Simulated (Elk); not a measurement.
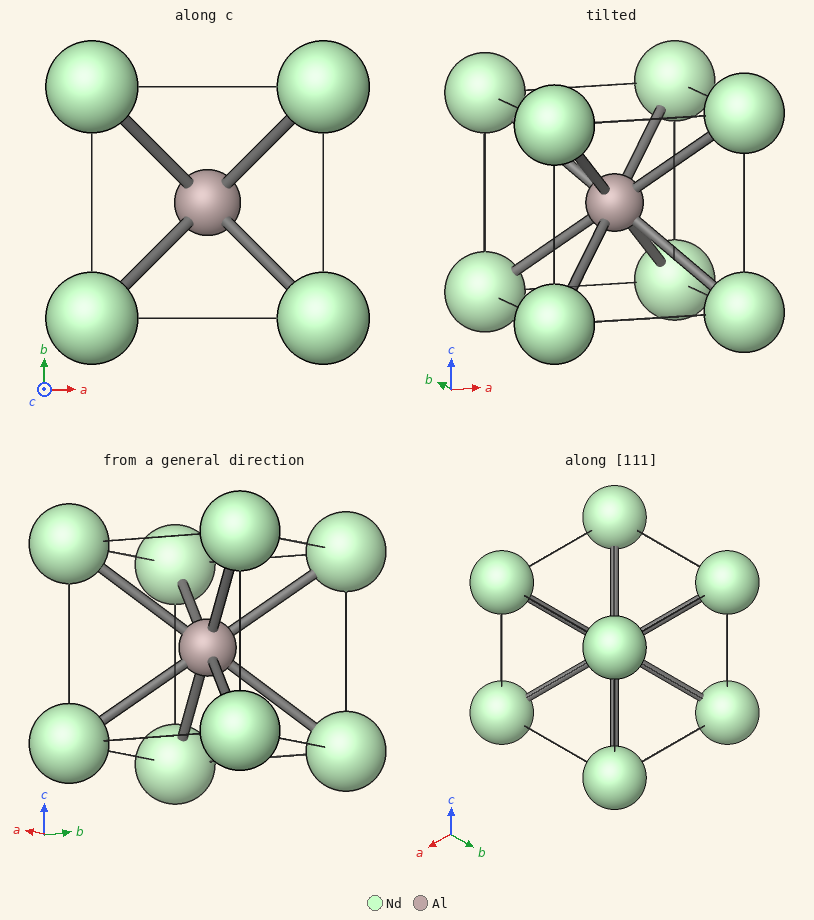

Structure drawing (ball-and-stick), viewed along the c axis, slightly off an axis, from a general direction and along [111]. Atoms at the boundary of the conventional unit cell (the box) are drawn once for each face, edge or corner they touch.

Question: Give the chemical formula.

Answer: NdAl. The cell holds 1 Nd, 1 Al, counting shared atoms by their share.

Question: Identify the Bravais lattice.

Answer: Primitive cubic.

Question: Name the space group.

Answer: Pm-3m (No. 221), with Nd on 1a and Al on 1b.

Question: What is this structure type called?

Answer: Caesium chloride (CsCl, B2) type.

Question: What are the neighbours of Al?

Answer: Each Al has eight Nd in a cubic arrangement.

Question: In how many dimensions do the bonds extend?

Answer: The bonds build a three-dimensional framework.

Starting structure: a structure listed in the Materials Project. The cell was then strained or its atoms displaced on purpose. A calculation with Elk used it as input.

The Elk run behind this (2 atoms in its input) needed 8.8 min (wall time) on one thread of Arm Neoverse N1. Command: `OMP_NUM_THREADS=1 elk`. The host was shared with other jobs, which can slow a run.
